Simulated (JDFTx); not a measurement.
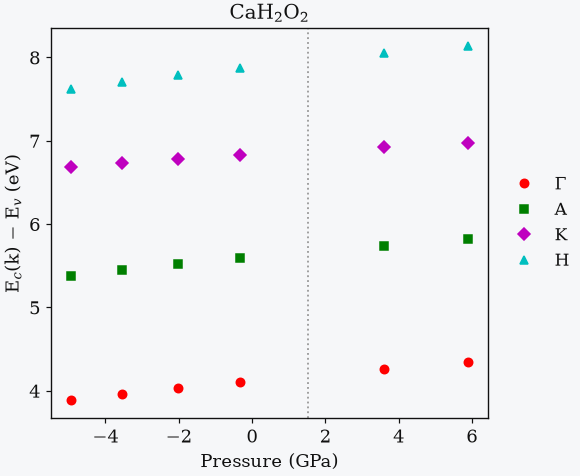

Lowest conduction level at each named k point, counted from the valence-band top at Γ. One run is left out (dotted line).

System: CaH₂O₂, space group P-3m1, 5 atoms in the cell. The cell is scaled at fixed shape and fractional positions. At 10.96 Å³/atom, a = 3.589 Å, c = 4.911 Å (hexagonal axes). Level of theory: PBEsol, PseudoDojo-SR-PBEsol-0.4.1-standard with smoothed tails, no spin polarisation, no spin-orbit coupling, 9×9×6 k mesh, 1143 eV cutoff, Fermi-Dirac smearing of 0.05 eV; code JDFTx 1.7.0 (patched build).

| pressure | Γ (eV) | A (eV) | K (eV) | H (eV) | volume (Å³/atom) |
| --- | --- | --- | --- | --- | --- |
| −4.9 GPa | 3.89 | 5.38 | 6.69 | 7.62 | 11.61 |
| −3.6 GPa | 3.96 | 5.45 | 6.74 | 7.70 | 11.39 |
| −2.0 GPa | 4.03 | 5.52 | 6.78 | 7.78 | 11.18 |
| −0.3 GPa | 4.10 | 5.59 | 6.83 | 7.87 | 10.96 |
| 3.6 GPa | 4.26 | 5.74 | 6.93 | 8.05 | 10.52 |
| 5.9 GPa | 4.34 | 5.82 | 6.97 | 8.14 | 10.30 |

**Fill in the row for 1.5 GPa.**

Fits through the other points give 4.18 eV at Γ (a parabola), 5.65 eV at A (a straight line), 6.88 eV at K (a parabola) and 7.96 eV at H (a parabola). The run itself gives 4.18, 5.66, 6.88 and 7.96 eV, within 0.01 eV of the estimates.

LDA, GGA and most meta-GGA functionals understate gaps. 1.5 GPa, 3.6 GPa and 5.9 GPa: forces of over 1 eV/Å show positions far from the minimum, so gaps and moduli don't describe the material at rest.

Time and hardware: 7 timed runs behind this (PBEsol equation of state; inputs of 5 atoms) took 5.6 to 7.7 min of wall time each (median 5.9 min), on one thread of Intel Xeon Platinum 8259CL (Skylake/Cascade Lake). Launch command: `jdftx -c 1 -i CaH2O2.in -o CaH2O2.out`. The hosts were shared with other jobs, which can slow a run.
